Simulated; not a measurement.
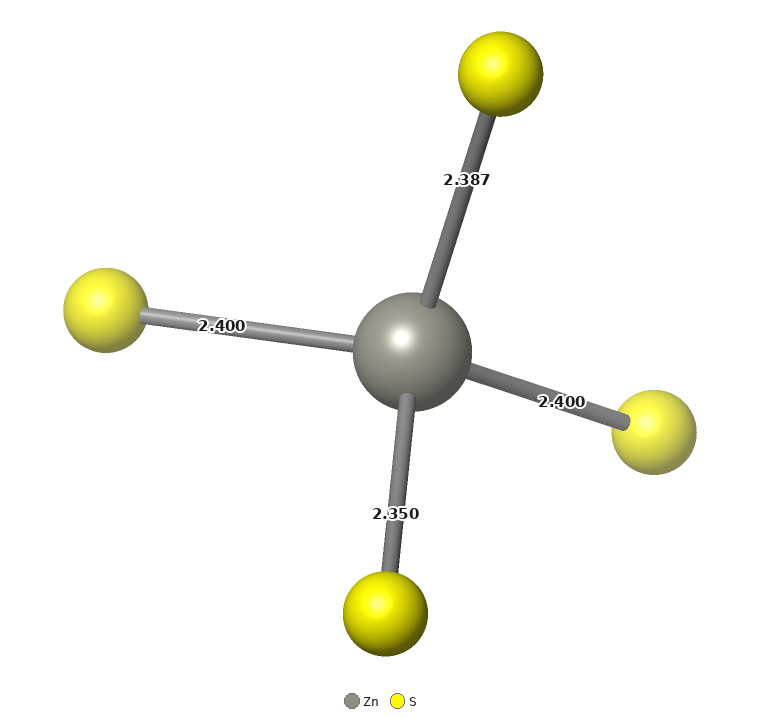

The surroundings of site Zn1 (at 0.000, 0.422, 0.000) in ZnCdS2 in space group Pmn2_1, with bond lengths in Å.

The cell is taken from the end point of a relaxation with DFT PBE, scalar-relativistic, plane waves, PAW.

```
CELL_PARAMETERS angstrom
3.99576 0.00000 0.00000
0.00000 7.03145 0.00000
0.00000 0.00000 6.52624
ATOMIC_POSITIONS crystal
Cd 0.50000 0.90688 0.99756
Zn 0.00000 0.42217 0.99961
Zn 0.50000 0.57783 0.49961
Cd 0.00000 0.09312 0.49756
S 0.50000 0.89549 0.38769
S 0.00000 0.43574 0.36514
S 0.50000 0.56426 0.86514
S 0.00000 0.10451 0.88769
```

Bond valence s = exp((R0 − d)/b), R0 fitted to published crystal structures with b = 0.37 Å; R0 in Å: Zn2+–S 2.088.

Q: Calculate the bond-valence sum of Zn1 from the bonds drawn.

A: 1 × 0.493 + 1 × 0.446 + 2 × 0.430 = 1.80 v.u., against a formal valence of 2: underbonded (bonds long for this ion) by 0.20.

Further R0 (Å): Cd2+–S 2.282.

Q: And over the whole structure?

A:
| site | x, y, z | formal valence | bond-valence sum | difference |
| --- | --- | --- | --- | --- |
| Cd1 | 0.500, 0.907, 0.998 | +2 | 1.99 | -0.01 |
| Zn1 | 0.000, 0.422, 0.000 | +2 | 1.81 | -0.19 |
| S1 | 0.500, 0.895, 0.388 | −2 | 2.00 | 0.00 |
| S2 | 0.000, 0.436, 0.365 | −2 | 1.79 | -0.21 |

These sums include all anions within 5 Å. The global instability index (root mean square of the differences over all atoms) is 0.14 v.u.: moderate strain, common in real structures. Cells relaxed with PBE tend to have slightly long bonds, which would lower such sums; a cell held at other lengths needn't follow.

The PBE cell relaxation behind this (8 atoms in its input) took 5.3 min (wall time) on one thread of Arm Neoverse V1, with a peak memory of 0.59 GiB. The command was `dft run input.yaml --threads 1 --pin off --max-ram 2560MiB --backend cpu --events-out ev --progress --plain --runs-dir out`. The host was shared, and the program was a development build.
